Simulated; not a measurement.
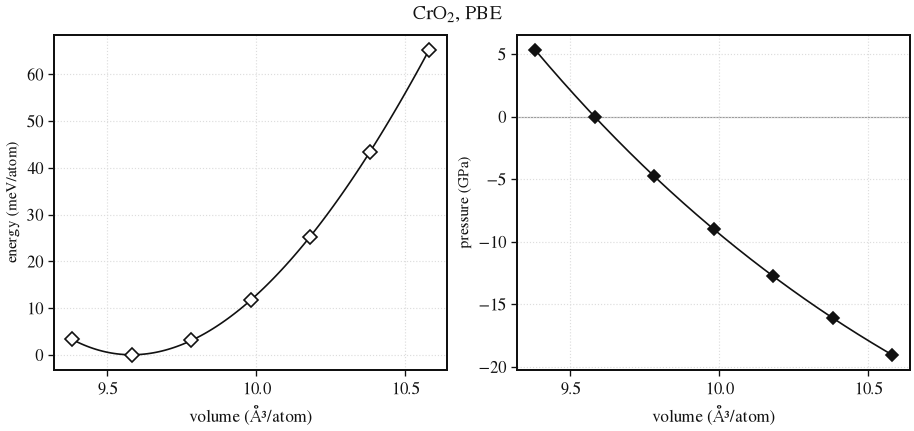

The plot gives the computed energy and pressure against volume for CrO₂, space group P-42_1m (No. 113).

Cell as given: a = 4.471 Å, b = 4.471 Å, c = 2.995 Å, α = 90.00°, β = 90.00°, γ = 90.00°; 6 atoms.

Method: plane-wave DFT, collinear spins; energies at scaled volumes of the given cell, shape and fractions fixed, counted from the fit's minimum, third-order Birch-Murnaghan fit. Level: PBE, collinear spin.

- k mesh: 6×6×9
- occupations: Fermi–Dirac
- smearing width: 0.05 eV
- potentials: built-in PAW
- wave cutoff: 420 eV
- density cutoff: 1680 eV

Question: What equilibrium volume and bulk modulus follow from the curve?

Answer: A third-order Birch–Murnaghan fit gives V0 = 9.58 Å³/atom, B0 = 243 GPa and B′ = 4.7.

Question: Read off the course of the pressure.

Answer: It falls from 5.33 GPa at volume 9.38 Å³/atom to −19.05 GPa at 10.58 Å³/atom, and changes sign near 9.58 Å³/atom.

Caveats: the atomic fractions, and in a volume scan the shape, are frozen while scaling, which makes layered, chain and framework solids too stiff.

The PBE equation of state behind this (6 atoms in its input) took 56 s on 2 threads of Intel Xeon Platinum 8581C (Emerald Rapids). The host was shared, and the program was a development build.
